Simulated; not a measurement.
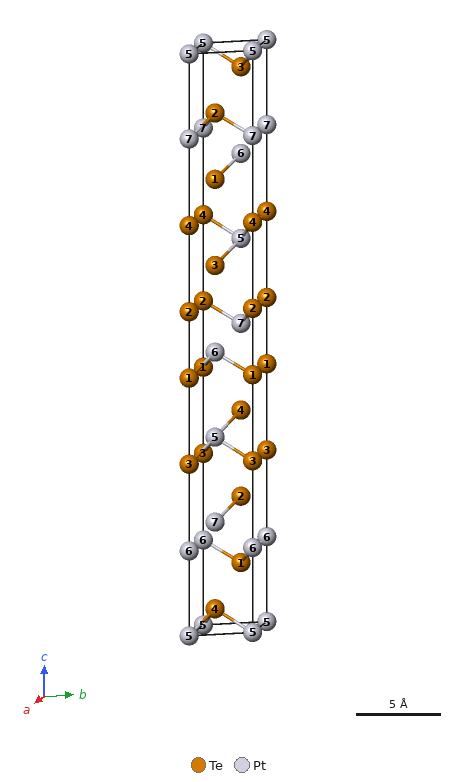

**Figure 1.** The input geometry (ball-and-stick view of the cell 3 times as large as that of the calculation, set on its symmetry axes, seen slightly off an axis; atoms are numbered from 1 in the order of the input).

## Run report: Pt3Te4, single-point calculation

- system: Pt3Te4 (R-3m, 7 atoms in the cell)
- method: DFT PBE, scalar-relativistic, plane waves, PAW, no spin polarisation

The structure derives from an entry of the Crystallography Open Database. Figures and captions count atoms from 1; the log counts them from 0 in places.

Input file
```yaml
crystal:
  lattice:
    - [-1.994, 3.4537093103, 0.0]
    - [-3.988, 0.0, 0.0]
    - [-1.994, 1.1512364368, 11.7966666667]
  atoms:
    - { symbol: Te, position: [0.557, 0.557, 0.329] }
    - { symbol: Te, position: [0.443, 0.443, 0.671] }
    - { symbol: Te, position: [0.705, 0.705, 0.885] }
    - { symbol: Te, position: [0.295, 0.295, 0.115] }
    - { symbol: Pt, position: [0.0, 0.0, 0.0] }
    - { symbol: Pt, position: [0.854, 0.854, 0.438] }
    - { symbol: Pt, position: [0.146, 0.146, 0.562] }
basis:
  ecutwfc: 500
  fft_grid_basis: typed
kpoints:
  mp_grid: { grid: [9, 9, 8] }
hamiltonian:
  xc: pbe
  pseudopotentials: { kind: paw }
scf:
  occupations: { method: gaussian, width: 0.05 }
output:
  forces: true
  stress: true
  eigenvalues: true
  bader: true
  write_density: true
  volumetric_format: npy
  elf: true
```

Run on 2 threads of Intel Xeon @ 2.50GHz (Skylake/Cascade Lake), 32 GiB of memory available, shared host.

Launched with:
```bash
dft run input.yaml --threads 2 --pin off --max-ram 4096MiB --backend cpu --events-out ev --progress --plain --runs-dir out
```

Output
```
Warning: crystal.symmetry: narrowed to the stabiliser of the k-point mesh — unitary ops 12 → 4; excluded 8 operations that carry a point of the 9×9×8 mesh (shift [0, 0, 0]) off the mesh (the run samples exactly the mesh kpoints.mp_grid names, as under crystal.symmetry.detect: false, and its converged state has the mesh's symmetry, not the crystal's; ε∞, the Born charges and the force constants of a linear response (`dielectric:` by the response, `phonons.method: dfpt`) are averaged over those of the crystal's operations that the state keeps within a tolerance, where `mesh_tensors`, `unaveraged_element` or `gamma_mean_max_change_ev_ang2` stands beside them; a row that `dielectric.field_direction` solves alone is averaged likewise, with nothing beside; a Γ-centred mesh of equal divisions is mapped onto itself by every operation and keeps the whole group, as does a half-shifted one under kpoints.further_shifts: images)
Engine: dft, x86_64-unknown-linux-gnu
Pseudopotentials: kind: paw
Pseudopotential: Te, paw, valence charge 16, recommended cutoff 420 eV (normal), Te.paw
Pseudopotential: Pt, paw, valence charge 18, recommended cutoff 420 eV (normal), Pt.paw
Functional definition: PBE
  parameter kappa = 0.804
  parameter beta = 0.06672455060314922
  exchange = pbe_x(kappa = kappa, mu = beta*pi^2/3)
  correlation = pbe_c(beta = beta)
Crystal: 7 atoms, lattice volume = 162.480 Å³
Basis set: ecut = 500 eV, 4117 PW (Γ), exchange–correlation on 60×60×180 points (8 copies of the dense FFT grid, shifted against one another)
Bands: 71, of which v1, the nominal top of the filled ones, is band 59 counted from 1 (58 counted from 0)
Symmetry: 4 space group operations
k-points: 185 of 648
Non-local potential: Te, projectors of the file, l = 0: 2, l = 1: 2, l = 2: 2, l = 3: 2
Non-local potential: Pt, projectors of the file, l = 0: 3, l = 1: 2, l = 2: 2, l = 3: 1
PAW form: soft (Blöchl's): semilocal exchange-correlation on the pseudo side does not see the compensation charge
PAW one-centre angular grid: Te, 590 points (default); XC on 64 Gauss nodes
PAW one-centre angular grid: Pt, 590 points (default); XC on 64 Gauss nodes
Initial density: superposition of atomic densities (neutral atoms: chi_scale 0, normalization atom), corrected by the library's trained network
Initial wavefunctions: pseudopotential atomic-orbital guess
Functional: x = pbe(κ = 0.804, μ = 0.2195149727645171), c = pbe(β = 0.06672455060314922)
SCF iter   1: F=—  HF=-65491.349454 eV  |F-HF|=—  |Δ(HF+E_count)|=         —  Δρ=3.31e-3  dr2=6.92e-2  ethr=1.77e-3  ⟨swp⟩=6.1  Hψ=49228  notcnv=0  defer=141
preconditioner: auto → LDOS  [metal: Δε(μ)=0.006 eV  Ē_g=8.792 eV  σ=0.050 eV  W_gap=0.07  n_scr=50 (ndim 8)  ℏωp=21.4 eV  f_vac=0.013  D(μ)=2.67/eV (n_scr^D=6)  β→1.0]
SCF iter   2: F=—  HF=-65491.348032 eV  |F-HF|=—  |Δ(HF+E_count)|=   1.42e-3  Δρ=2.18e-3  dr2=1.32e-2  ethr=5.86e-5  ⟨swp⟩=2.1  Hψ=24994  notcnv=0  defer=1125
SCF iter   3: F=—  HF=-65491.344786 eV  |F-HF|=—  |Δ(HF+E_count)|=   3.25e-3  Δρ=9.63e-4  dr2=2.55e-3  ethr=1.12e-5  ⟨swp⟩=2.0  Hψ=23430  notcnv=0  defer=1125
SCF iter   4: F=—  HF=-65491.344093 eV  |F-HF|=—  |Δ(HF+E_count)|=   6.93e-4  Δρ=1.85e-4  dr2=1.04e-4  ethr=2.16e-6  ⟨swp⟩=2.0  Hψ=20639  notcnv=0  defer=1125
SCF iter   5: F=—  HF=-65491.344075 eV  |F-HF|=—  |Δ(HF+E_count)|=   1.77e-5  Δρ=4.42e-5  dr2=3.90e-6  ethr=8.85e-8  ⟨swp⟩=2.0  Hψ=20698  notcnv=0  defer=1125
SCF iter   6: F=—  HF=-65491.344239 eV  |F-HF|=—  |Δ(HF+E_count)|=   1.63e-4  Δρ=1.00e-5  dr2=1.67e-7  ethr=3.30e-9  ⟨swp⟩=2.0  Hψ=22384  notcnv=0  defer=1125
SCF iter   7: F=-65491.344239 eV  HF=-65491.344239 eV  |F-HF|=2.63e-9  |Δ(HF+E_count)|=   5.52e-8  Δρ=2.30e-6  dr2=9.65e-9  ethr=8.47e-11  ⟨swp⟩=10.8  Hψ=59549  notcnv=0
SCF 1 converged in 7 iterations: F = -65491.344239 eV  dr2 = 9.65e-9
  greatest PAW one-centre occupation: 1.000 electrons in one spin orbital (limit 2), on the Pt atom at site 4 (counted from 0), in its partial waves of l = 0
SCF converged after 7 iterations
Free energy (F): -65491.344239 eV
Harris-Foulkes:  -65491.344239 eV  (|F-HF|=2.63e-9)
Internal energy: -65491.340555 eV  (E = F + TS)
E sigma→0 (E₀):  -65491.342397 eV
Entropy (-TS):   -0.003684 eV (-0.526 meV/atom)
Fermi energy:    14.304949 eV
--- Per-component energies (eV) ---
  E_band       = -1603.133355
  E_kinetic    = 2642.771457
  E_local      = -11293.318073  (includes V_loc(G=0)·N_el)
  E_nonlocal   = -643.198837
  E_hartree    = 5704.733636
  E_xc         = -1286.077401
  E_vxc        = -1329.986232  (∫ρ·V_xc dr)
  E_paw        = -47013.242075  (= ΣΔE_a)
  E_vpaw       = -2388.867982  (= ΣTr[D̂ρ^β])
  E_aug_tail   = 0.000305  (compensation charges beyond the density's cutoff)
  E_ewald      = -13603.009567
  E_smearing   = -0.003684  (= −TS)
  E_closure    = -0.000000  (closes the sum)
  Σ components = -65491.344239   (vs F -65491.344239, Δ=0.00e0)
--- Forces (eV/Å), atoms counted from 1 ---
  atom   1  Te     0.00038913    -0.00022466     0.40558964
  atom   2  Te    -0.00038913     0.00022466    -0.40558964
  atom   3  Te    -0.00044116     0.00025471    -0.38491505
  atom   4  Te     0.00044116    -0.00025471     0.38491505
  atom   5  Pt     0.00000000     0.00000000     0.00000000
  atom   6  Pt     0.00143532    -0.00082869    -0.21093340
  atom   7  Pt    -0.00143532     0.00082869     0.21093340
  max |Σ_I F_I| component: 2.78e-17 eV/Å
--- Stress (GPa, compression-positive) ---
        4.052789       0.001660      -0.007102
        0.001660       4.054705       0.004100
       -0.007102       0.004100       3.191900
  P = ⅓ Tr σ = 3.7665 GPa (37.665 kbar)
--- Band table (eV; the first three rows and the last of 185) ---
  k-point 0: bands = ["-84.7363", "-83.9779", "-83.9569", "-39.0006", "-39.0005", "-38.9131", "-38.3124", "-38.3124", "-38.1831", "-38.1830", "-38.1620", "-38.0653", "-23.0973", "-23.0972", "-23.0918", "-23.0918", "-23.0891", "-23.0891", "-23.0888", "-23.0885", "-23.0807", "-23.0805", "-23.0408", "-23.0408", "-23.0406", "-23.0406", "-23.0246", "-23.0244", "-23.0243", "-23.0241", "-23.0202", "-23.0186", "0.5221", "1.6319", "1.7283", "3.3418", "7.5274", "8.6935", "8.6938", "9.0808", "9.0810", "9.5138", "9.7424", "9.7425", "9.7458", "10.5908", "10.5909", "11.4102", "11.4103", "12.2848", "12.4295", "12.5143", "12.5144", "12.7060", "13.6820", "13.6822", "14.9063", "14.9065", "15.5112", "16.3777", "16.3779", "16.4444", "16.4446", "16.5285", "17.7174", "19.2634", "19.3713", "20.0194", "20.2054", "20.2055", "20.9166"]
  k-point 1: bands = ["-84.7363", "-83.9779", "-83.9569", "-39.0006", "-39.0005", "-38.9131", "-38.3124", "-38.3124", "-38.1831", "-38.1830", "-38.1620", "-38.0653", "-23.0973", "-23.0972", "-23.0918", "-23.0918", "-23.0891", "-23.0891", "-23.0888", "-23.0885", "-23.0807", "-23.0805", "-23.0408", "-23.0408", "-23.0406", "-23.0406", "-23.0246", "-23.0244", "-23.0243", "-23.0241", "-23.0202", "-23.0186", "0.5283", "1.5075", "1.8704", "3.3082", "7.5861", "8.6936", "8.6939", "9.0804", "9.0806", "9.3410", "9.7429", "9.7430", "9.8491", "10.5906", "10.5907", "11.4106", "11.4107", "12.1536", "12.5129", "12.5130", "12.5884", "12.7591", "13.6781", "13.6783", "14.9338", "14.9339", "15.3310", "16.1863", "16.1865", "16.6222", "16.6223", "16.6747", "17.7191", "19.1218", "19.4798", "20.0676", "20.1760", "20.1761", "20.9296"]
  k-point 2: bands = ["-84.7363", "-83.9779", "-83.9569", "-39.0006", "-39.0005", "-38.9131", "-38.3124", "-38.3124", "-38.1831", "-38.1830", "-38.1620", "-38.0653", "-23.0973", "-23.0972", "-23.0918", "-23.0918", "-23.0891", "-23.0891", "-23.0888", "-23.0885", "-23.0807", "-23.0805", "-23.0408", "-23.0408", "-23.0406", "-23.0406", "-23.0246", "-23.0244", "-23.0243", "-23.0241", "-23.0202", "-23.0186", "0.5440", "1.3751", "2.0517", "3.2204", "7.7525", "8.6939", "8.6942", "9.0396", "9.0794", "9.0796", "9.7441", "9.7441", "9.9594", "10.5902", "10.5903", "11.4118", "11.4119", "12.0350", "12.5096", "12.5097", "12.6489", "13.0408", "13.6691", "13.6693", "14.9553", "15.0084", "15.0086", "15.9723", "15.9725", "16.7953", "16.7954", "16.9456", "17.7234", "18.9119", "19.6437", "20.1084", "20.1085", "20.1472", "20.9576"]
  k-point 184: bands = ["-84.7362", "-83.9704", "-83.9643", "-39.0043", "-39.0018", "-38.9129", "-38.3299", "-38.3061", "-38.2610", "-38.1688", "-38.0873", "-38.0732", "-23.0989", "-23.0943", "-23.0932", "-23.0919", "-23.0907", "-23.0874", "-23.0846", "-23.0823", "-23.0819", "-23.0789", "-23.0416", "-23.0415", "-23.0384", "-23.0383", "-23.0255", "-23.0252", "-23.0232", "-23.0231", "-23.0179", "-23.0162", "2.4197", "2.4750", "2.8583", "2.9167", "7.5286", "7.9619", "8.3749", "8.7473", "9.3037", "9.6070", "9.6474", "9.8051", "10.1197", "10.6993", "10.7407", "10.7623", "11.0643", "11.0685", "11.3380", "11.7948", "11.8800", "11.9183", "12.0894", "12.1403", "12.1876", "12.6965", "13.8759", "13.8852", "15.1294", "15.6515", "15.7211", "17.9106", "18.7640", "19.2162", "19.4497", "19.4639", "20.1597", "20.7934", "20.8151"]
--- Bader charges: 7 sites ---
  site symbol  charge [e]  shift [e]
     0     Te      0.3551     0.0008
     1     Te      0.3551     0.0008
     2     Te      0.2689     0.0005
     3     Te      0.2688     0.0005
     4     Pt     -0.5148     0.0010
     5     Pt     -0.3665     0.0008
     6     Pt     -0.3665     0.0008
  estimated error of the sums over rays = 3.6e-4 e
```

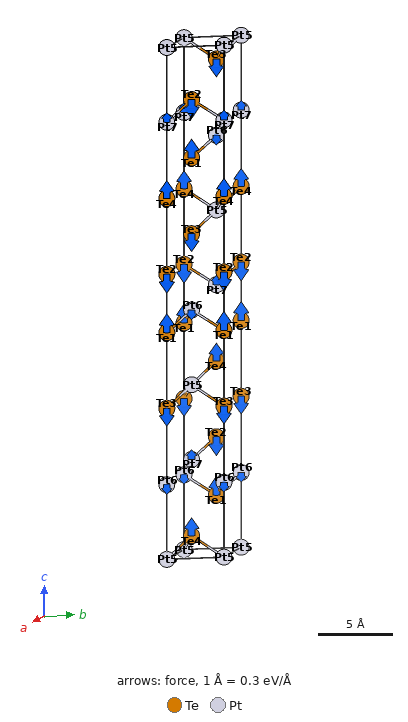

**Figure 2.** Forces on the atoms as blue arrows (ball-and-stick view of the cell 3 times as large as that of the calculation, set on its symmetry axes, seen slightly off an axis; atoms are numbered from 1 in the order of the input). The largest act on Te1, Te2 (0.41 eV/Å); Te3, Te4 (0.38 eV/Å); Pt6, Pt7 (0.21 eV/Å). The geometry is not a stationary point of this energy.

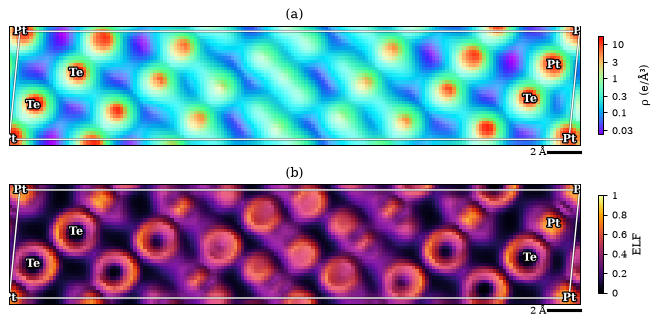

**Figure 3.** (a) valence pseudo-density; (b) electron localisation function on the (111) plane of the conventional cell. The section cuts through Te and Pt sites. Te–Pt (2.64 Å): the density is about 0.51 e/Å³ at the midpoint; the ELF is about 0.45 at the midpoint. Away from the nuclei the density in this plane falls to 0.02 e/Å³ at its lowest. The strong features right at Pt lie inside the PAW spheres (semicore, d or f shells) and say nothing about bonding. The fields are those of the smooth PAW valence density.

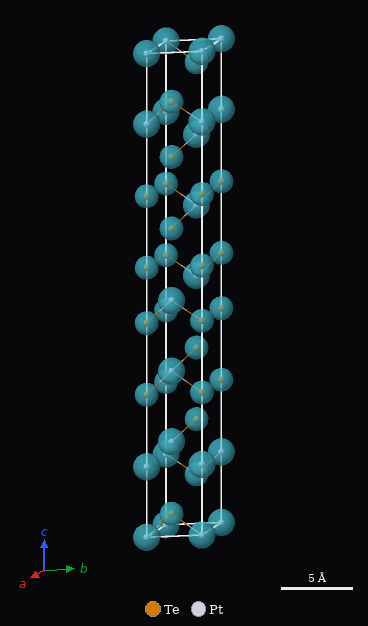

**Figure 4.** Isosurface of the valence charge density (pseudo) at 1 e/Å³ (cyan), seen slightly off an axis. Sticks mark near contacts. The outline is the cell set on symmetry axes. At this value the density breaks into separate islands; it holds about 70 % of the electrons treated as valence (semicore included). It is pinched off along the Te–Pt (2.64 Å) contacts. On the grid the lowest density along these lines, outside the cores, is 0.51 e/Å³ (Te–Pt, 2.64 Å).

Summary

| quantity | value |
| --- | --- |
| outcome | converged |
| space group (tolerance 0.01 Å) | R-3m (166) |
| electrons treated | 118 |
| free energy | −65491.3442 eV |
| Fermi energy | 14.305 eV |
| gap on the k-point mesh | none (metallic) |
| pressure | 3.77 GPa |
| largest force (length of the vector) | 0.406 eV/Å |
| wall time | 1.8 min (CPU time 3.7 min) |
| peak memory | 1.8 GiB |

Notes

The program warns: the k-point mesh lowers the symmetry that the run can use. Spin–orbit coupling is left out, which matters for Pt.
